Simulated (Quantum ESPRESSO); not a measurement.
## Energy of ZrS along an even scaling of the cell

System: ZrS (Fm-3m, 2 atoms in the cell).
Method: Kohn-Sham DFT of a periodic cell, PBE, SSSP 1.3 efficiency PBE, no spin polarisation (Quantum ESPRESSO 7.5).

The 7 runs differ only in the geometry, by an even scaling of the cell at fixed fractional positions. The structure derives from an entry of the Crystallography Open Database.

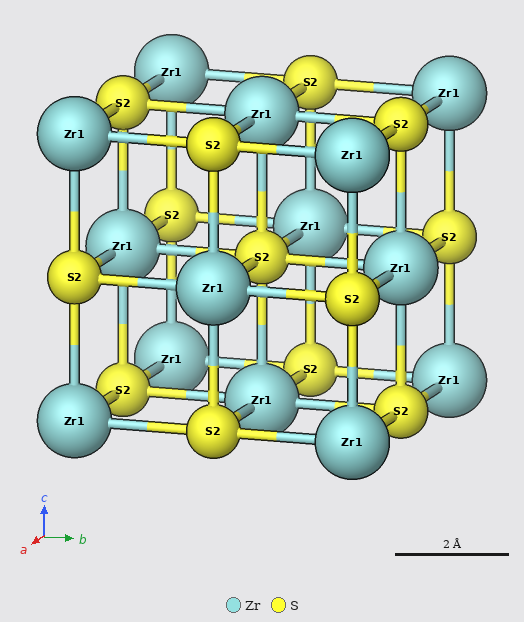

Figure 1. The structure of run 4 (ball-and-stick view of the cell 4 times as large as that of the calculation, set on its symmetry axes, seen slightly off an axis; atoms are numbered from 1 in the order of the input).

## Input of run 4
```
&CONTROL
  calculation = 'scf'
  prefix = 'pwscf'
  outdir = './tmp'
  pseudo_dir = './pseudo'
  tprnfor = .true.
  tstress = .true.
  disk_io = 'nowf'
/
&SYSTEM
  ibrav = 0
  nat = 2
  ntyp = 2
  ecutwfc = 55
  ecutrho = 440
  nbnd = 15
  occupations = 'smearing'
  smearing = 'fd'
  degauss = 0.00367493
/
&ELECTRONS
  conv_thr = 4d-10
  electron_maxstep = 120
  mixing_beta = 0.5
/
ATOMIC_SPECIES
Zr    91.2240 Zr_pbe_v1.uspp.F.UPF
S     32.0600 s_pbe_v1.4.uspp.F.UPF
CELL_PARAMETERS angstrom
   0.0000000000    2.6250000000    2.6250000000
   2.6250000000    0.0000000000    2.6250000000
   2.6250000000    2.6250000000    0.0000000000
ATOMIC_POSITIONS crystal
Zr     0.0000000000    0.0000000000    0.0000000000
S      0.5000000000    0.5000000000    0.5000000000
K_POINTS automatic
9 9 9 0 0 0
```

Command:
```bash
OMP_NUM_THREADS=1 pw.x -in pw.in > pw.out
```

Run 2 differs from it as follows:
```diff
-   0.0000000000    2.6250000000    2.6250000000
-   2.6250000000    0.0000000000    2.6250000000
-   2.6250000000    2.6250000000    0.0000000000
+   0.0000000000    2.5895226780    2.5895226780
+   2.5895226780    0.0000000000    2.5895226780
+   2.5895226780    2.5895226780    0.0000000000
```

## Results, with one run withheld

| run | volume per atom (Å³) | free energy per atom, from the lowest run given (meV) | pressure (GPa) |
| --- | --- | --- | --- |
| 1 | 17.003 | 17.76 | 7.19 |
| 2 | 17.364 | ? | ? |
| 3 | 17.726 | 0.00 | 0.89 |
| 4 | 18.088 | 1.02 | −1.77 |
| 5 | 18.450 | 7.72 | −4.15 |
| 6 | 18.811 | 19.51 | −6.27 |
| 7 | 19.173 | 35.84 | −8.17 |

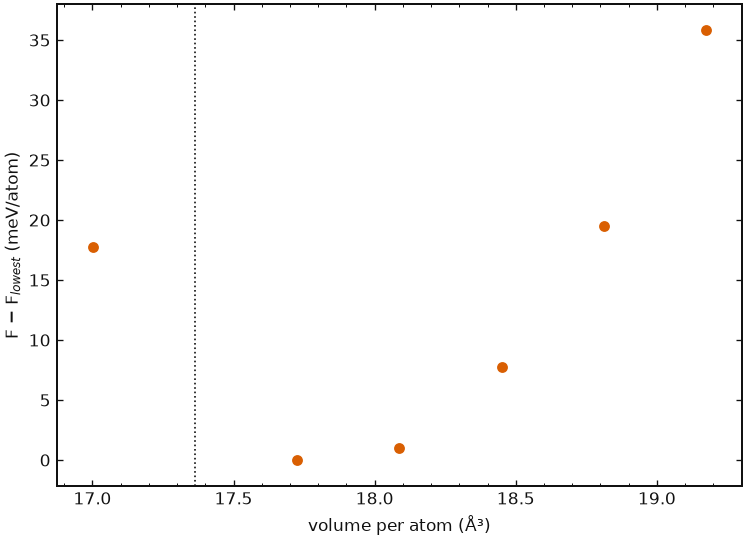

Figure 2. Free energy per atom of the runs given; the dotted line marks run 2.

Estimate the energy of run 2 from the others.

A cubic polynomial in V^(−2/3) (the Birch–Murnaghan form), fitted to the 6 runs given, misses them by at most 0.01 meV per atom. With x = V^(−2/3) − 0.14461 Å⁻², it reads F = 2.2786 − 2848.8 x + 7.7385e+05 x² + 1.367e+06 x³ (meV per atom). At run 2 it gives 5.34 meV per atom, and the run itself gives 5.33. The slope of the fit gives a pressure −dF/dV of 3.88 GPa there, and the run prints 3.86 GPa. The fit has its minimum at 17.844 Å³ per atom, where V d²F/dV² gives 134 GPa: the bulk modulus at this level, since symmetry fixes the shape and the positions.

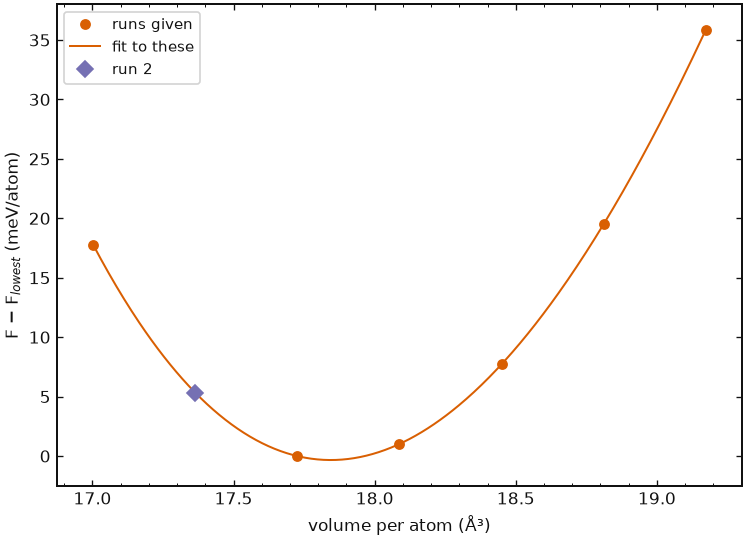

Figure 3. The fit and the withheld run.

## Some lines of the output (run 2)
```
[...]
     unit-cell volume          =     234.3612 (a.u.)^3
     number of k points=    35  Fermi-Dirac smearing, width (Ry)=  0.0037
     total energy              =    -123.44380098 Ry
     total energy              =    -123.45445541 Ry
     total energy              =    -123.45528354 Ry
     total energy              =    -123.45531020 Ry
     total energy              =    -123.45531955 Ry
     total energy              =    -123.45532021 Ry
     total energy              =    -123.45532033 Ry
     the Fermi energy is    15.3349 ev
!    total energy              =    -123.45532033 Ry
     The total energy is F=E-TS. E is the sum of the following terms:
     Computing stress (Cartesian axis) and pressure
          total   stress  (Ry/bohr**3)                   (kbar)     P=       38.64
```

Notes on the run: negative rho.

Cost: 6 timed runs behind this (PBE single point; inputs of 2 atoms) took 23 to 25 s of wall time each (median 23 s), on one thread of Arm Neoverse V1. The hosts were shared, so the times are rough.
